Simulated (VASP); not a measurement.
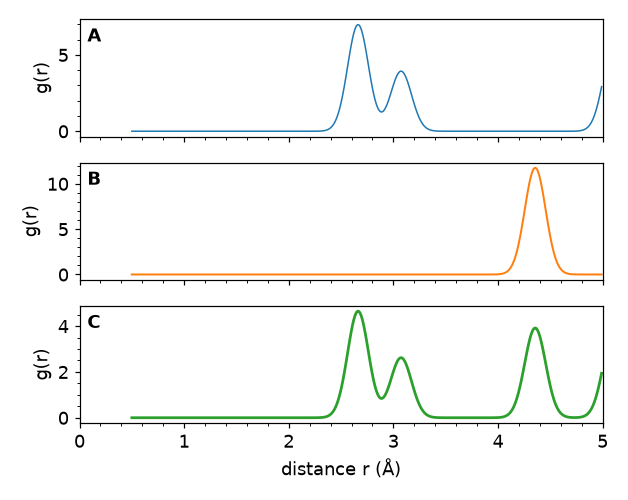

Calculated partial radial distribution functions of Cu3Sn, each distance broadened by a Gaussian of σ = 0.10 Å. Structure used: a cell listed in the Materials Project, as set up for an electronic-structure calculation.

```
Sn Cu
1.0
     6.16605    0.00000    0.00000
     0.00000    6.16605    0.00000
     0.00000    0.00000    6.16605
Sn Cu
4 12
Cartesian
  0.0000 0.0000 0.0000
  0.0000 3.0830 3.0830
  3.0830 0.0000 3.0830
  3.0830 3.0830 0.0000
  1.5415 4.6245 4.6245
  1.5415 1.5415 4.6245
  3.0830 0.0000 0.0000
  1.5415 1.5415 1.5415
  1.5415 4.6245 1.5415
  3.0830 3.0830 3.0830
  4.6245 4.6245 1.5415
  4.6245 1.5415 1.5415
  0.0000 0.0000 3.0830
  4.6245 1.5415 4.6245
  4.6245 4.6245 4.6245
  0.0000 3.0830 0.0000
```

**The panels are unlabelled. Name the pair for each.**

panel A is Sn–Cu (first distance 2.67 Å); panel B is Sn–Sn (first distance 4.36 Å); panel C is Cu–Cu (first distance 2.67 Å).

**Give the first two coordination shells of each pair (distances closer than 0.12 Å counted as one shell; neighbours averaged over all atoms of the first element).**

```csv
pair,first shell (Å),neighbours in it,second shell (Å),neighbours in the second
Sn–Cu,2.67,8 Cu per Sn,3.08,6
Sn–Sn,4.36,12 Sn per Sn,beyond the range,–
Cu–Cu,2.67,5.33 Cu per Cu,3.08,4
```

Run time: the PBE single point behind this (4 atoms in its input) took 78 s of wall time on one MPI rank of Intel Xeon Platinum 8375C (Ice Lake). Launch command: `mpirun -np 1 vasp_std > vasp.out`. The host was shared with other jobs.
